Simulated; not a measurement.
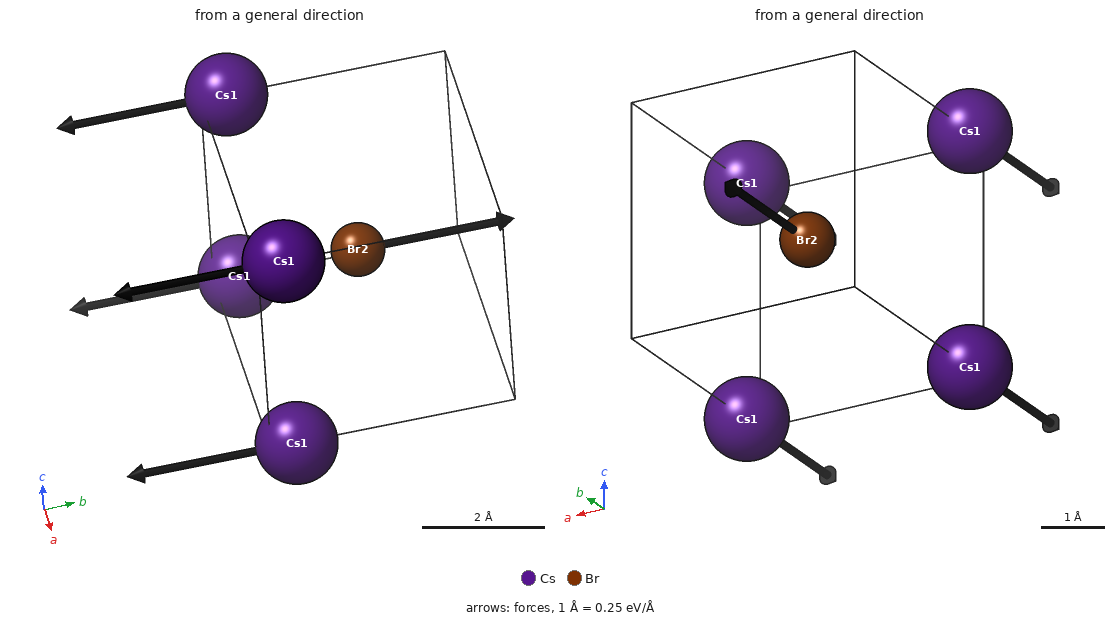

The figure gives a spheres-only picture of the atoms, viewed from two general directions. The lines enclose the simulation cell; boundary atoms appear with their images. The arrows are the computed forces on the atoms.

System: CsBr. The calculation used DFT LDA, scalar-relativistic, plane waves, PAW, with E_cut = 420 eV, the zone sampled with 6×6×6 points, Gaussian smearing of 0.05 eV, no spin polarisation.

Question: Is the structure at rest?

Answer: No. The atoms still feel forces of up to about 0.56 eV/Å, far above a usual threshold of 0.01 to 0.03 eV/Å.

Question: Which atom is pushed hardest?

Answer: Cs1 and Br2, about 0.56 eV/Å.

The structure comes from a structure as deposited in the Crystallography Open Database. The cell was then strained or its atoms displaced on purpose. The program was used for an electronic-structure calculation on it.

Timing: the LDA single point behind this (2 atoms in its input) needed 4.8 s on one thread (processor not recorded). The program was a development build.
